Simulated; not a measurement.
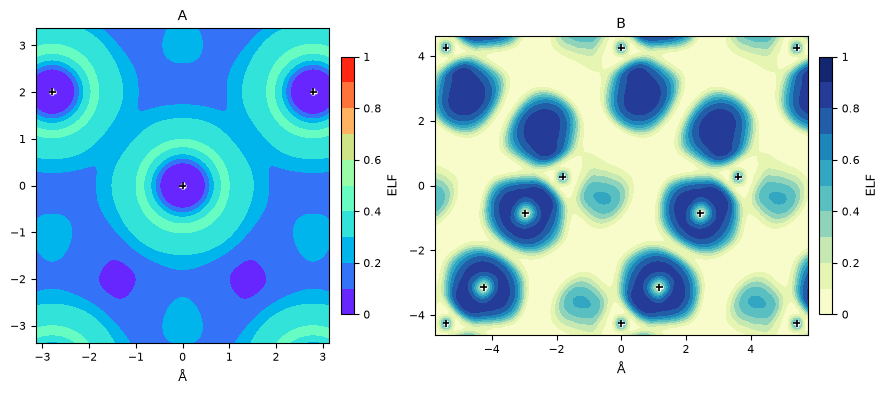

The electron localisation function of 2 systems, each on a plane through atoms (crosses mark nuclei in the plane).

These are results of an electronic-structure code, DFT r2SCAN, scalar-relativistic, plane waves, PAW, not measurements.

System 1: SiO$_{2}$, the (110) plane of the conventional cell. Space group P3₂21.

```yaml
crystal:
  lattice:
    - [4.92074, 0.00000, 0.00000]
    - [-2.46037, 4.26148, 0.00000]
    - [0.00000, 0.00000, 5.41468]
  atoms:
    - { symbol: Si, position: [0.46886, 0.00000, 0.66667] }
    - { symbol: Si, position: [0.00000, 0.46886, 0.33333] }
    - { symbol: Si, position: [0.53114, 0.53114, 0.00000] }
    - { symbol: O, position: [0.26918, 0.41321, 0.21555] }
    - { symbol: O, position: [0.58679, 0.85597, 0.88221] }
    - { symbol: O, position: [0.14403, 0.73082, 0.54888] }
    - { symbol: O, position: [0.41321, 0.26918, 0.78445] }
    - { symbol: O, position: [0.85597, 0.58679, 0.11779] }
    - { symbol: O, position: [0.73082, 0.14403, 0.45112] }
```

System 2: Pb, the (110) plane of the conventional cell. Space group P6₃/mmc; computed pressure about 3 GPa in this cell.

```xyz
2
Lattice="3.4800 0.0000 0.0000 -1.7400 3.0138 0.0000 0.0000 0.0000 5.5900" Properties=species:S:1:pos:R:3 pbc="T T T"
Pb    0.0000    2.0092    1.3975
Pb    1.7400    1.0046    4.1925
```

Match each panel to its system.

Answer. Panel A is system 2, Pb: the plane holds Pb. Pb–Pb (3.44 Å): the ELF is about 0.20 at the midpoint (no localised pair shows between them). Panel B is system 1, SiO$_{2}$: the plane holds Si and O. Si–O (1.62 Å): the ELF peaks at about 0.85 between the atoms (a polar covalent bond).

Time and hardware: of two timed runs behind this (r2SCAN single point; inputs of 2 to 9 atoms), the shorter took 13 s of wall time and the longer 34 s, on 1 to 2 threads of AMD EPYC 7R43 (Zen 3) or Intel Xeon Platinum 8259CL (Skylake/Cascade Lake). Launch command of the longer: `dft run input.yaml --threads 1 --pin off --max-ram 2560MiB --backend cpu --events-out ev --progress --plain --runs-dir out`. The hosts were shared, and the program was a development build.
